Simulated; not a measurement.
ZrSiO4

```cif
data_structure
_symmetry_space_group_name_H-M 'P 1'
_symmetry_Int_Tables_number 1
_cell_length_a 6.5627
_cell_length_b 6.5627
_cell_length_c 5.9485
_cell_angle_alpha 90.000
_cell_angle_beta 90.000
_cell_angle_gamma 90.000
_cell_volume 256.19
loop_
_atom_site_label
_atom_site_type_symbol
_atom_site_fract_x
_atom_site_fract_y
_atom_site_fract_z
_atom_site_occupancy
Zr1 Zr 0.00000 0.50000 0.25000 1
Zr2 Zr 0.50000 0.00000 0.75000 1
Zr3 Zr 0.00000 0.00000 0.00000 1
Zr4 Zr 0.50000 0.50000 0.50000 1
Si1 Si 0.50000 0.00000 0.25000 1
Si2 Si 0.00000 0.50000 0.75000 1
Si3 Si 0.00000 0.00000 0.50000 1
Si4 Si 0.50000 0.50000 0.00000 1
O1 O 0.00000 0.81484 0.31930 1
O2 O 0.50000 0.31484 0.81930 1
O3 O 0.68516 0.00000 0.06930 1
O4 O 0.18516 0.50000 0.56930 1
O5 O 0.00000 0.18516 0.31930 1
O6 O 0.50000 0.68516 0.81930 1
O7 O 0.31484 0.00000 0.06930 1
O8 O 0.81484 0.50000 0.56930 1
O9 O 0.50000 0.18516 0.43070 1
O10 O 0.00000 0.68516 0.93070 1
O11 O 0.18516 0.00000 0.68070 1
O12 O 0.68516 0.50000 0.18070 1
O13 O 0.00000 0.31484 0.93070 1
O14 O 0.50000 0.81484 0.43070 1
O15 O 0.31484 0.50000 0.18070 1
O16 O 0.81484 0.00000 0.68070 1
```

Space group I4₁/amd; computed pressure about 5 GPa in this cell.

Computed with DFT PBEsol, scalar-relativistic, plane waves, PAW.

Core electrons are frozen (PAW), and the valence fields are smoothed inside the atomic spheres.

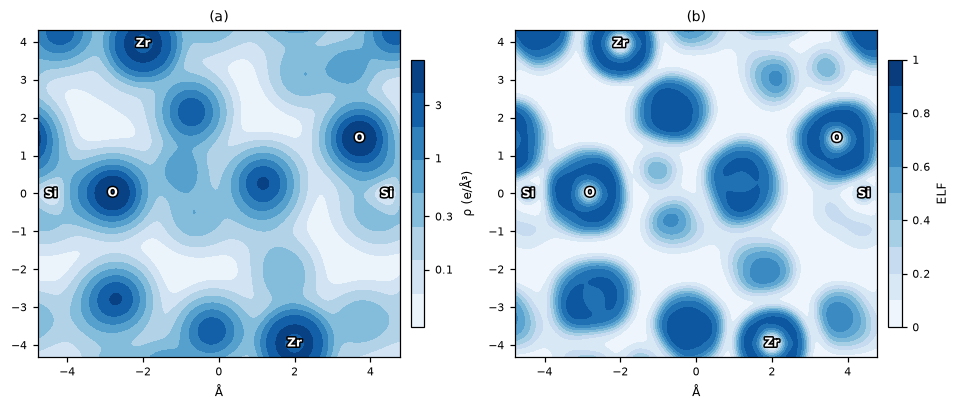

Figure 1. (a) valence pseudo-density; (b) electron localisation function on the (111) plane of the conventional cell.

**Read the bonding off the picture.**

- The plane passes through Zr, Si and O nuclei.
- Atoms just off the plane (Zr, 0.9 Å away, Si, 0.9 Å away and O, 0.4 Å away) can leave unmarked features too.
- Si–O (1.62 Å): the density is about 1.3 e/Å³ at the midpoint; the ELF peaks at about 0.85 between the atoms; a polar covalent bond.
- Between the atoms the lowest density in this plane is 0.03 e/Å³.
- The features right at Zr lie inside the PAW spheres, where the map follows smoothed inner orbitals and isn't to be read closely.

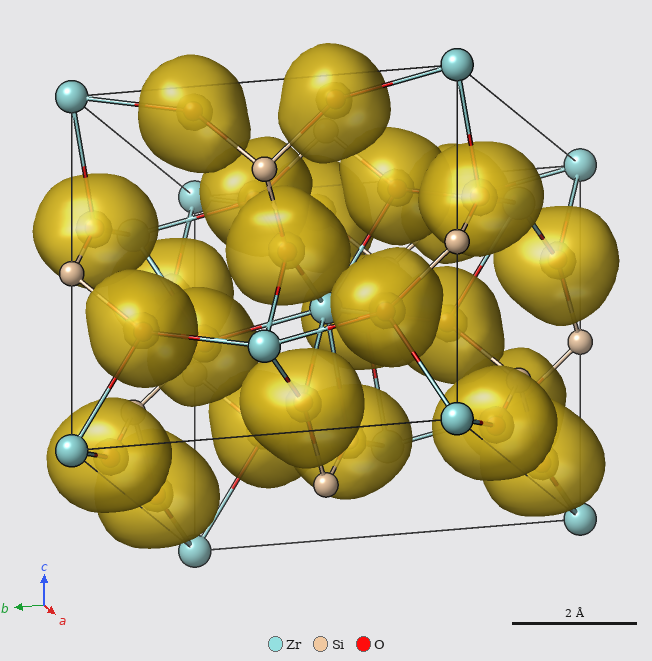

Figure 2. Isosurface of the electron localisation function at 0.6 (yellow), seen at an oblique angle. Only the valence region is drawn (cores and ρ < 0.01 e/Å³ removed). Sticks mark near contacts.

**What do the ELF domains correspond to?**

The ELF exceeds this value in 16 regions on O in which the atom's valence shell and bonds are merged, counted in one cell of 24 atoms. Regions shared between cells count once. Along the contacts the grid gives the following. Zr–O (2.11 Å): the ELF peaks at about 0.85 in the valence shell of O, 0.6 Å from its nucleus, and drops to about 0.20 between the two atoms; no shared electron pair shows on this line.

**Does the calculation make it a metal, or give it a gap?**

It is gapped, with a Kohn–Sham gap of 4.8 eV at the computed k-points (the band edges may lie off the mesh, which would make the gap smaller).

Run time: the PBEsol cell relaxation behind this (12 atoms in its input) took 30 s on 4 threads of Arm Neoverse V1, with a peak memory of 0.59 GiB. The command was `dft run input.yaml --threads 4 --pin off --max-ram 10240MiB --backend cpu --events-out ev --progress --plain --runs-dir out`. The host was shared with other jobs. The program was a development build.
